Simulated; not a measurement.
The structure in question:

```
CELL_PARAMETERS angstrom
2.99907 0.01099 -0.04651
0.01099 3.00763 -0.02909
-0.04651 -0.02909 3.03991
ATOMIC_POSITIONS crystal
Al 0.00000 0.00000 0.00000
Ru 0.50000 0.50000 0.50000
```

Characterise the structure given above.

The formula is AlRu. Strictly the space group is P-1 (No. 2, within 0.01 Å). It is a distorted form of a primitive cubic structure, space group Pm-3m (No. 221) within 0.25 Å: caesium chloride (CsCl, B2) type. Cell content 1 Al, 1 Ru; Z = 1. Al is linked to eight Ru in a cubic arrangement at 2.57 to 2.66 Å. About every Ru there are eight Al in a cubic arrangement at 2.57 to 2.66 Å. Some metal-metal contacts may not be counted. The bonds build a three-dimensional framework.

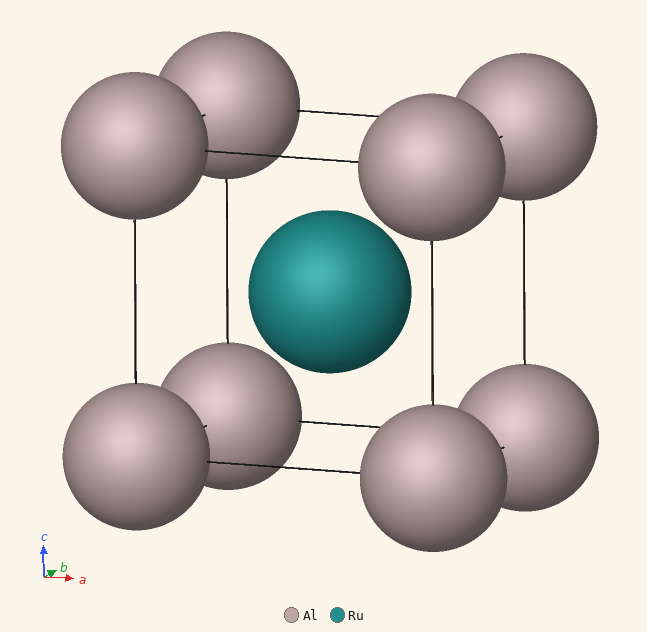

Spheres-only drawing of the structure, looking slightly off an axis. The frame is the unit cell; atoms at its boundary are shown with their periodic copies.

Origin of the cell: a structure listed in the Materials Project. Earlier steps of the study may have refined or changed the cell and positions. It was run through an electronic-structure code as a DFT input.

Run time: the PBE single point behind this (2 atoms in its input) needed 2.6 s (wall time) on one thread (processor not recorded). Command: `dft run input.yaml --threads 1 --pin off --max-ram 1331MiB --backend cpu --events-out ev --progress --plain --runs-dir out`. The program was a development build.
